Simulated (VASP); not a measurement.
System: MoS₂, space group P-6m2 (No. 187).

Input of the run:
```
ALGO = Normal ; EDIFF = 1E-6
ENCUT = 520 ; GGA = PE
HFSCREEN = 0.2 ; ISIF = 2
ISMEAR = 0 ; ISTART = 1
KPAR = 4 ; LASPH = True
LCHARG = False ; LHFCALC = True
LREAL = False ; LWAVE = False
NELM = 80 ; PREC = Accurate
PRECFOCK = Fast ; SIGMA = 0.02
```

Run as:
```bash
cat potpaw_PBE.64/Mo_sv/POTCAR potpaw_PBE.64/S/POTCAR > POTCAR
cp INCAR.step1 INCAR
mpirun -np 4 vasp_std > vasp.out
cp INCAR.step2 INCAR
mpirun -np 4 vasp_std > vasp.out
```

How it was computed, with VASP 6.6.1: plane-wave DFT, no spin polarisation; energies at scaled volumes of the given cell, shape and fractions fixed, counted from the fit's minimum, third-order Birch-Murnaghan fit. Level: HSE06.

- k mesh: 6×6×1
- occupations: Gaussian
- smearing width: 0.02 eV
- potentials: VASP PAW PBE potentials, recommended
- wave cutoff: 520 eV

Predict the energy and pressure against volume. The volume takes the values 46.41, 47.38, 48.34, 49.31, 50.28 Å³/atom.

A third-order Birch–Murnaghan fit gives V0 = 48.36 Å³/atom, B0 = 58.7 GPa and B′ = 4.2. The energy is 15.51 meV/atom at volume 46.41 Å³/atom and 12.98 meV/atom at 50.28 Å³/atom; the lowest computed point is at volume 48.34 Å³/atom (0.00 meV/atom), and no other minimum shows. The pressure falls from 2.61 GPa at volume 46.41 Å³/atom to −2.13 GPa at 50.28 Å³/atom, and changes sign near 48.33 Å³/atom.

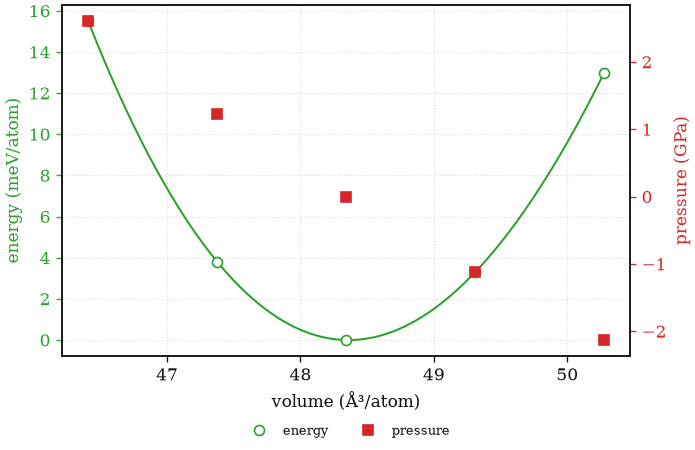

Keep in mind: the atomic fractions, and in a volume scan the shape, are frozen while scaling, which makes layered, chain and framework solids too stiff.

Run times: 6 timed runs behind this (HSE06 equation of state; inputs of 3 atoms) needed 1.9 to 9.7 min of wall time each (median 2 min), on 4 MPI ranks of Intel Xeon Platinum 8488C (Sapphire Rapids). The hosts were shared with other jobs.
